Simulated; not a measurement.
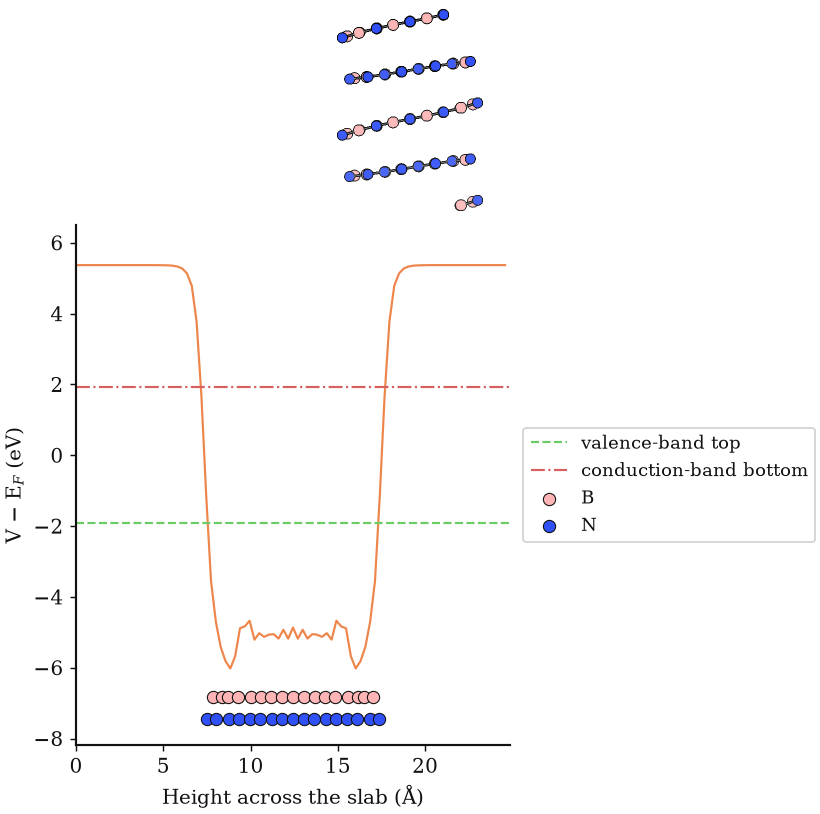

What does the plot show?

Plane-averaged electrostatic potential energy of an electron across the slab; circles at the bottom mark the heights of the atoms (positions after relaxation). The structure is drawn too. System: a (111) slab cut from BN (P6_3/mmc), ended by BN planes, 34 atoms in the cell. DFT PBEsol, scalar-relativistic, plane waves, PAW, no spin polarisation, 7×4×1 k mesh, 420 eV cutoff.

From the vacuum level at the right face the ionisation potential is 7.29 eV and the electron affinity 3.45 eV; the left face gives the same. The slab's gap, their difference before rounding, is 3.83 eV. The two vacuum levels agree, so the slab has no net dipole along its normal. The outermost atoms are 9.9 Å apart, which leaves 15.0 Å of vacuum in a cell 24.9 Å high.

The PBEsol relaxation behind this (34 atoms in its input) needed 8.8 min of wall time on 4 threads of Intel Xeon at 2.7 GHz, with a peak memory of 2.3 GiB. The host was shared with other jobs. The program was a development build.
